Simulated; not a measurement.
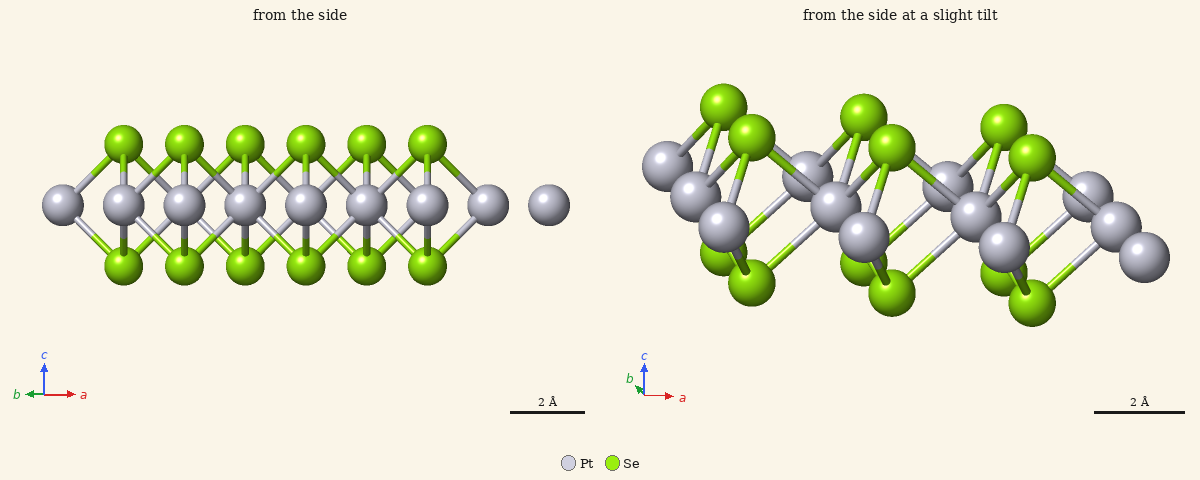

A ball-and-stick picture of a periodic sheet, seen from the side and from the side at a slight tilt. The surface normal points up in side views; the vacuum is left out. 3×2 cells are drawn in the plane, with atoms at the edges repeated.

The cell holds 1 Pt, 2 Se.

**Which species face the vacuum on either side?**

The top face ends in Se, the bottom face in Se. The two faces are alike.

**Give the thickness from the bottom atom to the top atom.**

About 3.3 Å from the lowest to the highest atom.

**What is the order of the atomic planes, starting from the top?**

Three planes: Se / Pt / Se.

**What is bonded to what?**

Around each Pt lie six Se in a trigonal prismatic arrangement at about 2.5 Å. The Se atoms are each bonded to three Pt in a trigonal pyramidal arrangement at about 2.5 Å. The contacts within bonding distance build PtSe2 layers parallel to the surface.

The model was built from a structure listed in the Materials Project, with elements exchanged, so it need not be a known form of the compound. The cell was then strained or its atoms displaced on purpose. It was the input of a calculation with the program.

The PBEsol single point behind this (3 atoms in its input) took 53 s on one thread (processor not recorded). Launch command: `dft run input.yaml --threads 1 --pin off --max-ram 1331MiB --backend cpu --events-out ev --progress --plain --runs-dir out`. The program was a development build.
